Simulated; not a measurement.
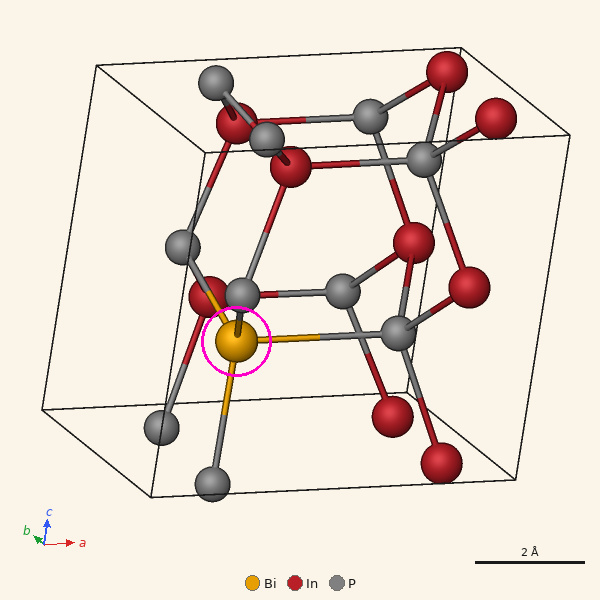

An orthographic ball-and-stick view of the structure, slightly off an axis. Thin lines show the supercell, with boundary atoms drawn in all their periodic places. The host is InP, in a cell of 16 sites, and the cell is neutral. A ring marks the defect's site.

Q: Which defect is modelled here, and what are its neighbours?

A: Bismuth on an indium site (a substitutional impurity). It is bonded to four P in a distorted tetrahedral arrangement at about 2.7 to 3.1 Å.

The atoms were relaxed in the host's cell with DFT PBE, scalar-relativistic, plane waves, PAW.

Timing: the PBE relaxation behind this (16 atoms in its input) needed 5.7 s of wall time on 4 threads of Arm Neoverse V2, with a peak memory of 0.53 GiB. The machine was shared, so the time is rough. The program was a development build.
